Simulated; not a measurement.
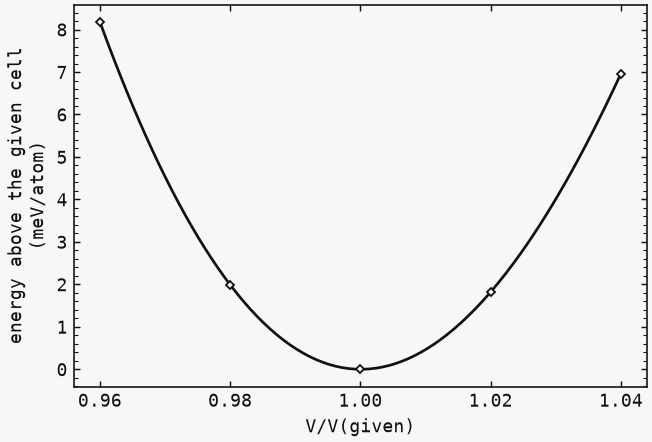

Plotted: energy above the given cell against V/V(given).

How it was computed, with an electronic-structure code: plane-wave density functional theory, PAW datasets, Gaussian smearing 0.05 eV: equation of state, the given zero-pressure cell scaled in volume with shape and atoms relaxed (as far as symmetry leaves them free). Level: RPBE, no spin polarisation. The state reached is without moments.

**For which of these solids was it computed?**
A. K₂S, Fm-3m (No. 225), 36.9 Å³/atom
B. Nb₃Si, Pm-3m (No. 221), 17.1 Å³/atom
C. Cu₃N, Pm-3m (No. 221), 14.5 Å³/atom

C, Cu₃N: energy above the given cell from 0.00 meV/atom to 8.18 meV/atom. The others give: Nb₃Si, energy above the given cell from 0.00 meV/atom to 15.77 meV/atom; K₂S, energy above the given cell from 0.00 meV/atom to 3.11 meV/atom.

For Cu₃N, limits of the calculation: a gap on the mesh alone may be smaller or close between its points.

Cost: 15 of the runs behind this (RPBE single point; inputs of 3 to 4 atoms) took 0.63 to 1.6 s of wall time each (median 0.74 s), on 4 threads of Arm Neoverse V1 or Arm Neoverse V2. The hosts were shared, so the times are rough. The program was a development build.
